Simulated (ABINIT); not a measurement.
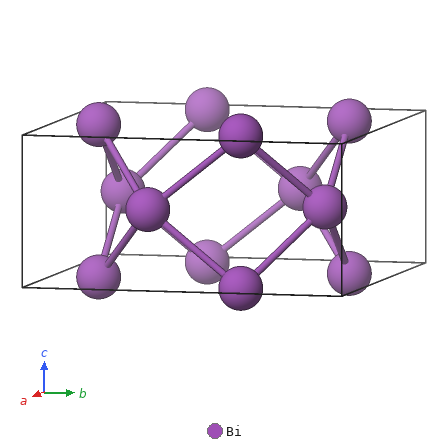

System: Bi, space group I4/mcm (No. 140). The picture shows the conventional cell.

Input file:
```
# Datasets: one volume each
ndtset 7
scalecart1 3*0.9795861087
scalecart2 3*0.9864848297
scalecart3 3*0.9932883884
scalecart4 3*1.0000000000
scalecart5 3*1.0066227096
scalecart6 3*1.0131594038
scalecart7 3*1.0196128224

# Pseudopotentials
pp_dirpath "./"
pseudos "Bi.GGA_PBE-JTH.xml"

# Structure
acell 6.6232431698 6.6232431698 6.6232431698 Angstrom
rprim
    -0.6718382348     0.6718382348     0.3118762134
     0.6718382348    -0.6718382348     0.3118762134
     0.6718382348     0.6718382348    -0.3118762134
ntypat 1
znucl 83
natom 4
typat 1 1 1 1
xred
     0.1456555000     0.3543445000     0.5000000000
     0.8543445000     0.6456555000     0.5000000000
     0.6456555000     0.1456555000     0.7913110000
     0.3543445000     0.8543445000     0.2086890000

# Plane-wave basis
ecut 598.650497 eV
pawecutdg 44.0
pawxcdev 0

# k points
kptopt 1
ngkpt 7 7 7
nshiftk 1
shiftk 0.0 0.0 0.0

# Exchange and correlation
ixc -116133

# Bands and occupations
nband 36
occopt 3
tsmear 0.05 eV

# SCF cycle
nstep 100
tolvrs 1.0e-9

# Output
iomode 3
prtwf 0
prtden 0
prteig 0
prtebands 0
enunit 1
```

Run as:
```bash
mpirun --bind-to none -np 4 abinit run.abi > log 2>&1
```

Method: plane-wave DFT, no spin polarisation; energies at scaled volumes of the given cell, shape and fractions fixed, counted from the fit's minimum, third-order Birch-Murnaghan fit (ABINIT 10.8.3). Level: PBEsol.

k mesh 7×7×7; occupations Fermi–Dirac; smearing width 0.05 eV; potentials JTH PAW PBE v2.0; wave cutoff 598.7 eV; program settings ecut fine grid 1197.3 eV.

Predict the energy against volume. The volume takes the values 38.446, 39.264, 40.082, 40.900, 41.718, 42.536, 43.354 Å³/atom.

A third-order Birch–Murnaghan fit gives V0 = 39.04 Å³/atom, B0 = 42.4 GPa and B′ = 4.4. The energy is 1.25 meV/atom at volume 38.446 Å³/atom and 52.10 meV/atom at 43.354 Å³/atom; the lowest computed point is at volume 39.264 Å³/atom (0.16 meV/atom).

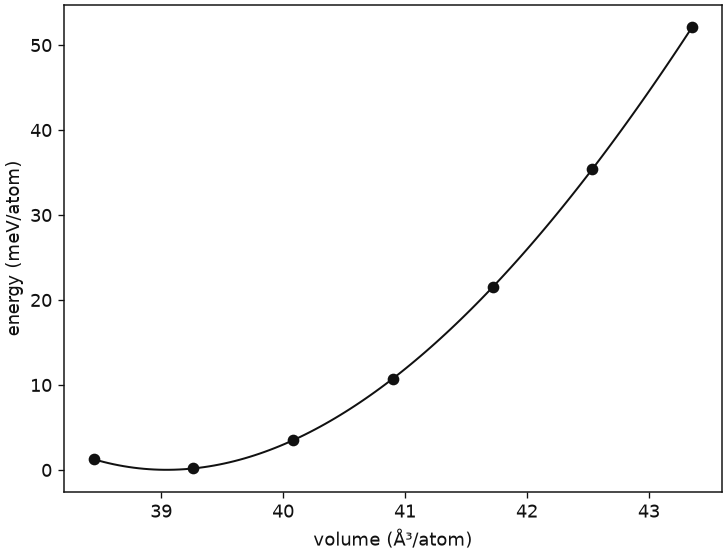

Note: pressures at fixed basis lie under the slope of the energies; spin-orbit coupling left out, heavy elements; the atomic fractions, and in a volume scan the shape, are frozen while scaling, which makes layered, chain and framework solids too stiff.

The PBEsol equation of state behind this (4 atoms in its input) took 13 min (wall time) on 4 MPI ranks of Arm Neoverse V2. The host was shared with other jobs, which can slow a run.
